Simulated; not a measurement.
# Run report: CdSe, geometry relaxation (part 2 of 2)

CdSe (P6₃mc, 4 atoms in the cell); DFT PBE, scalar-relativistic, plane waves, PAW, no spin polarisation; cutoff 420 eV, 6×6×4 k-mesh, Gaussian smearing of 0.02 eV. The structure derives from an entry of the Crystallography Open Database.

Geometry of the input (Å; fractional positions):
```
4.3000  0.0000  0.0000
-2.1500  3.7239  0.0000
0.0000  0.0000  7.0200
Cd 0.3333  0.6667  0.0000
Cd 0.6667  0.3333  0.5000
Se 0.3333  0.6667  0.3850
Se 0.6667  0.3333  0.8850
```

```
basis re-selected at this cell: Δ(F+E_penalty+E_count) = -1.236e-3 eV, ΔP = -0.008 GPa vs the last step (what re-selecting the basis moved, of the pressure what is left beyond the Pulay correction that the steps carried, after the strain that the cell walked since its last selection, with what the two solves' SCF thresholds leave and, on support functions, any second-order correction that the steps lacked; it is no measure of the basis error at this ecutwfc). This SCF's stress stands 1.46e-2 GPa from its target on what of the cell is left free (relax.cell.stress_tol is 5.00e-2 GPa) and its largest allowed force component is 2.37e-3 eV/Å (relax.f_tol is 5.00e-3 eV/Å): within both
SCF converged after 7 iterations
Free energy (F): -27449.584776 eV
Harris-Foulkes:  -27449.584776 eV  (|F-HF|=6.91e-11)
Internal energy: -27449.584776 eV  (E = F + TS)
E sigma→0 (E₀):  -27449.584776 eV
Fermi energy:    6.966766 eV
--- Per-component energies (eV) ---
  E_band       = -1827.292055
  E_kinetic    = 1245.610384
  E_local      = -13036.397978  (includes V_loc(G=0)·N_el)
  E_nonlocal   = -1124.272361
  E_hartree    = 6184.792645
  E_xc         = -561.036472
  E_vxc        = -638.413815  (∫ρ·V_xc dr)
  E_paw        = -11989.839825  (= ΣΔE_a)
  E_vpaw       = -643.402397  (= ΣTr[D̂ρ^β])
  E_aug_tail   = -0.001227  (compensation charges beyond the density's cutoff)
  E_ewald      = -8168.439942
  E_smearing   = -0.000000  (= −TS)
  E_closure    = 0.000000  (closes the sum)
  Σ components = -27449.584776   (vs F -27449.584776, Δ=0.00e0)
--- Forces (eV/Å), atoms counted from 1 ---
  atom   1  Cd     0.00000000    -0.00000000     0.00236939
  atom   2  Cd     0.00000000     0.00000000     0.00236939
  atom   3  Se     0.00000000    -0.00000000    -0.00237022
  atom   4  Se    -0.00000000     0.00000000    -0.00237022
  max |Σ_I F_I| component: 1.67e-6 eV/Å
--- Stress (GPa, compression-positive) ---
        0.006806       0.000000       0.000000
        0.000000       0.006806       0.000000
        0.000000       0.000000      -0.014594
  P = ⅓ Tr σ = -0.0003 GPa (-0.003 kbar)
--- Band table (eV; the first three rows and the last of 21) ---
  k-point 0: bands = ["-94.8388", "-94.8388", "-55.9076", "-55.9075", "-55.9075", "-55.9075", "-55.9075", "-55.9074", "-39.8461", "-39.8460", "-39.8452", "-39.8452", "-39.8452", "-39.8452", "-39.8426", "-39.8426", "-39.8426", "-39.8426", "-5.6026", "-5.2724", "-1.0566", "-1.0514", "-1.0514", "-0.9937", "-0.9937", "-0.7705", "-0.7705", "-0.7180", "-0.7180", "-0.4857", "2.6359", "6.0095", "6.0095", "6.6530", "6.6954", "6.6954", "7.2376", "8.8397", "12.5573", "12.5573", "12.8263", "13.6550", "13.6550", "14.1763"]
  k-point 1: bands = ["-94.8388", "-94.8388", "-55.9076", "-55.9075", "-55.9075", "-55.9075", "-55.9075", "-55.9074", "-39.8461", "-39.8460", "-39.8452", "-39.8452", "-39.8452", "-39.8452", "-39.8426", "-39.8426", "-39.8426", "-39.8426", "-5.5539", "-5.3201", "-1.0448", "-1.0448", "-1.0165", "-1.0041", "-1.0041", "-0.7613", "-0.7613", "-0.7241", "-0.7241", "-0.6371", "3.0935", "5.5020", "6.1030", "6.1030", "6.5872", "6.5872", "8.2801", "8.9227", "12.4008", "12.6449", "12.6449", "13.3912", "13.3912", "13.4859"]
  k-point 2: bands = ["-94.8388", "-94.8388", "-55.9075", "-55.9075", "-55.9075", "-55.9075", "-55.9075", "-55.9075", "-39.8460", "-39.8460", "-39.8452", "-39.8452", "-39.8452", "-39.8452", "-39.8426", "-39.8426", "-39.8426", "-39.8426", "-5.4365", "-5.4365", "-1.0263", "-1.0263", "-1.0263", "-1.0263", "-0.8760", "-0.8760", "-0.7411", "-0.7411", "-0.7411", "-0.7411", "4.1743", "4.1743", "6.3377", "6.3377", "6.3377", "6.3377", "8.9563", "8.9563", "12.4505", "12.4505", "12.9409", "12.9409", "12.9409", "12.9409"]
  k-point 20: bands = ["-94.8388", "-94.8388", "-55.9076", "-55.9076", "-55.9076", "-55.9076", "-55.9074", "-55.9074", "-39.8460", "-39.8460", "-39.8453", "-39.8453", "-39.8452", "-39.8452", "-39.8426", "-39.8426", "-39.8426", "-39.8426", "-5.1936", "-5.1936", "-0.9258", "-0.9258", "-0.9181", "-0.9181", "-0.7654", "-0.7654", "-0.7608", "-0.7608", "-0.3801", "-0.3801", "2.8563", "2.8563", "4.4921", "4.4921", "5.6838", "5.6838", "10.3564", "10.3564", "12.5026", "12.5026", "12.7957", "12.7957", "15.2893", "15.2893"]
--- Relaxed structure (4 steps of the walk, 4 accepted, 1 SCFs on fresh bases) ---
  F+E_penalty+E_count = -27449.58477606 eV   max|allowed force component| = 2.370e-3 eV/Å   (the final SCF, on the basis selected at the relaxed cell)
  cell:  # Å, volume = 119.0338 Å³
    - [4.383379530899692, 0.0, 1.4299674225615477e-34]
    - [-2.191689765449846, 3.7961180281878484, 1.2664372719551575e-34]
    - [1.5174282207266892e-34, 1.400702972978482e-34, 7.153545664126186]
  atoms:
    - { symbol: Cd, position: [0.3333333333333333, 0.6666666666666666, 0.004581079278705392] }
    - { symbol: Cd, position: [0.6666666666666666, 0.3333333333333333, 0.5045810792787054] }
    - { symbol: Se, position: [0.3333333333333333, 0.6666666666666666, 0.3804189207212947] }
    - { symbol: Se, position: [0.6666666666666666, 0.3333333333333333, 0.8804189207212947] }
```

**Trajectory as extended XYZ (Å, eV, eV/Å), 5 frames, from step=1 to step=5**
```
4
Lattice="4.3000 0.0000 0.0000 -2.1500 3.7239 0.0000 0.0000 0.0000 7.0200" Properties=species:S:1:pos:R:3:forces:R:3 step=1 energy=-27449.50790 pressure_GPa=3.02
Cd    0.0000    2.4826    0.0000    0.0000   0.0000   0.2826
Cd    2.1500    1.2413    3.5100    0.0000   0.0000   0.2826
Se    0.0000    2.4826    2.7027    0.0000   0.0000  -0.2827
Se    2.1500    1.2413    6.2127    0.0000   0.0000  -0.2827
4
Lattice="4.4122 0.0000 0.0000 -2.2061 3.8211 0.0000 0.0000 0.0000 7.1778" Properties=species:S:1:pos:R:3:forces:R:3 step=2 energy=-27449.57822 pressure_GPa=-0.69
Cd    0.0000    2.5474    0.0248    0.0000   0.0000   0.0433
Cd    2.2061    1.2737    3.6137    0.0000   0.0000   0.0433
Se    0.0000    2.5474    2.7386    0.0000   0.0000  -0.0433
Se    2.2061    1.2737    6.3276    0.0000   0.0000  -0.0433
4
Lattice="4.3891 0.0000 0.0000 -2.1945 3.8011 0.0000 0.0000 0.0000 7.1564" Properties=species:S:1:pos:R:3:forces:R:3 step=3 energy=-27449.58322 pressure_GPa=-0.12
Cd    0.0000    2.5340    0.0297    0.0000   0.0000   0.0207
Cd    2.1945    1.2670    3.6079    0.0000   0.0000   0.0207
Se    0.0000    2.5340    2.7255    0.0000   0.0000  -0.0207
Se    2.1945    1.2670    6.3037    0.0000   0.0000  -0.0207
4
Lattice="4.3834 0.0000 0.0000 -2.1917 3.7961 0.0000 0.0000 0.0000 7.1535" Properties=species:S:1:pos:R:3:forces:R:3 step=4 energy=-27449.58354 pressure_GPa=0.01
Cd    0.0000    2.5307    0.0328    0.0000   0.0000   0.0024
Cd    2.1917    1.2654    3.6095    0.0000   0.0000   0.0024
Se    0.0000    2.5307    2.7213    0.0000   0.0000  -0.0024
Se    2.1917    1.2654    6.2981    0.0000   0.0000  -0.0024
4
Lattice="4.3834 0.0000 0.0000 -2.1917 3.7961 0.0000 0.0000 0.0000 7.1535" Properties=species:S:1:pos:R:3:forces:R:3 step=5 energy=-27449.58478 pressure_GPa=-0.00
Cd    0.0000    2.5307    0.0328    0.0000   0.0000   0.0024
Cd    2.1917    1.2654    3.6095    0.0000   0.0000   0.0024
Se    0.0000    2.5307    2.7213    0.0000   0.0000  -0.0024
Se    2.1917    1.2654    6.2981    0.0000   0.0000  -0.0024
```

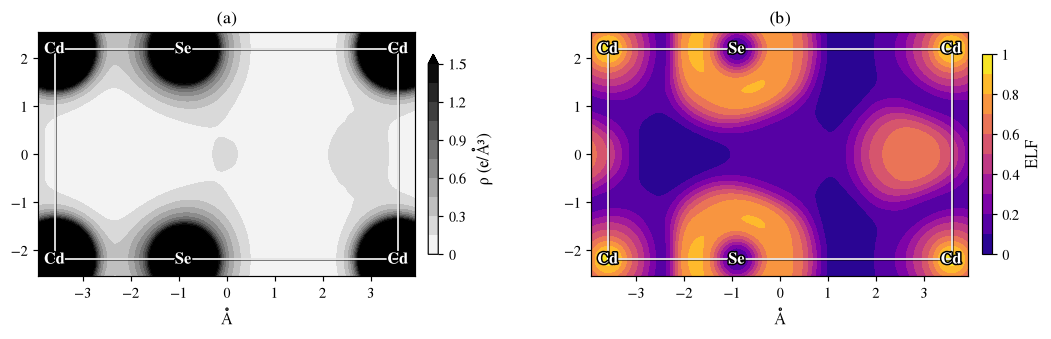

**Figure 1.** (a) valence charge density (pseudo); (b) ELF on the (11̄0) plane of the conventional cell. Atoms in the plane: Cd and Se. Cd–Se (2.69 Å): ρ at the midpoint is about 0.36 e/Å³; the ELF peaks at about 0.80 in the valence shell of Se, 0.9 Å from its nucleus, and drops to about 0.15 between the two atoms. Away from the nuclei the density in this plane falls to 0.01 e/Å³ at its lowest. The strong features right at Cd lie inside the PAW spheres (semicore, d or f shells) and say nothing about bonding. The plotted fields are those of the smooth pseudo-waves, so they aren't physical inside the PAW spheres.

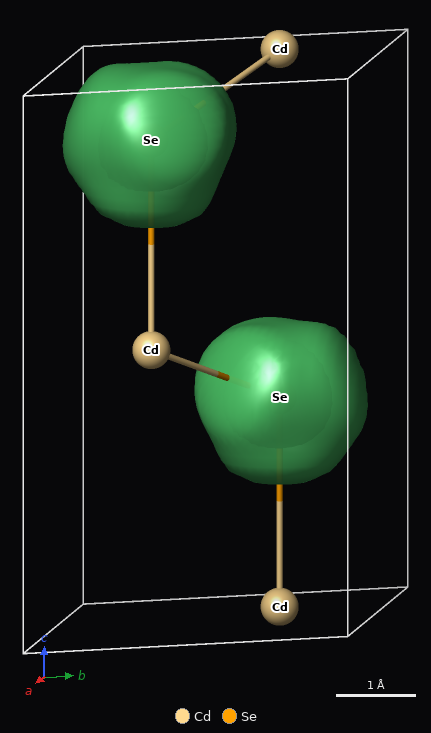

**Figure 2.** Isosurface of the ELF at 0.75 (green), seen slightly off an axis. Only the valence region is drawn (cores and ρ < 0.01 e/Å³ removed). Sticks mark near contacts. The outline is the cell set on symmetry axes. Values along some short contacts: Cd–Se (2.68 Å): the ELF peaks at about 0.80 in the valence shell of Se, 0.9 Å from its nucleus, and drops to about 0.15 between the two atoms.

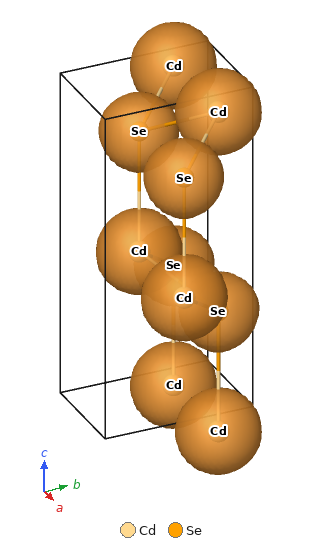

**Figure 3.** Isosurface of the valence electron density at 0.8 e/Å³ (orange), seen slightly off an axis. Sticks mark near contacts. The outline is the cell set on symmetry axes. At this value the density breaks into separate islands; it holds about 80 % of the electrons treated as valence (semicore included). It is pinched off along the Cd–Se (2.68 Å) contacts. On the grid the lowest density along these lines, outside the cores, is 0.35 e/Å³ (Cd–Se, 2.68 Å).

**Summary**

```json
{"quantity": "outcome", "value": "converged"}
{"quantity": "space group (tolerance 0.01 Å)", "value": "P6₃mc (186)"}
{"quantity": "electrons treated", "value": "72"}
{"quantity": "free energy", "value": "−27449.5848 eV"}
{"quantity": "Fermi energy", "value": "6.967 eV"}
{"quantity": "gap on the k-point mesh", "value": "0.54 eV"}
{"quantity": "pressure", "value": "0.00 GPa"}
{"quantity": "final volume", "value": "119.03 Å³"}
{"quantity": "largest force (length of the vector) at the end", "value": "0.002 eV/Å"}
{"quantity": "final cell", "value": "a = 4.383 Å, b = 4.383 Å, c = 7.154 Å, α = 90.00°, β = 90.00°, γ = 120.00°"}
{"quantity": "hardware", "value": "1 thread of Intel Xeon @ 2.50GHz (Skylake/Cascade Lake), 192 GiB of memory available, shared host"}
{"quantity": "wall time", "value": "76 s"}
{"quantity": "peak memory", "value": "0.45 GiB"}
```
